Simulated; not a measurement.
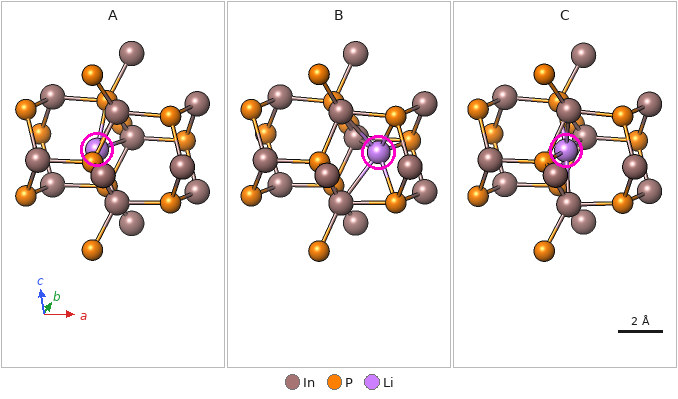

3 geometries from a converged minimum-energy path of a defect cell of composition LiIn6P6 (cell charge +1) (13 atoms in the cell), shuffled. The picture is a ball-and-stick view of the atoms within 5.3 Å of the middle of the path, seen slightly off an axis. The moving atom is ringed, with any periodic copies. Bonds to atoms that aren't drawn are left out.

Theory: DFT PBEsol, scalar-relativistic, plane waves, PAW. Set-up: plane-wave cutoff 420 eV; k-point mesh 2 × 2 × 2; Gaussian smearing 0.02 eV; 3 movable images; climbing image.

> Which of them lies highest in energy?

C. In order along the path, whose images run from 0 to 4: B (image 0, 0.00 eV), C (image 2, +0.51 eV), A (image 3, +0.23 eV). The Li atom travels furthest, 3.41 Å from end to end, along −a, on a straight line. At the highest image its nearest neighbour (P) is 2.37 Å away, against 2.59 Å at the start, and the surrounding atoms stand up to 0.13 Å off the mean of their end positions.

Limits of the set-up: the periodic images lie only 6.8 Å apart, so the values are limited by the cell's size; the cell is charged, on a uniform background, and energies carry no finite-size correction.

Cost: 27 s on 4 threads of Intel(R) Xeon(R) 6975P-C (Granite Rapids) (shared host), peak memory 1.4 GiB.
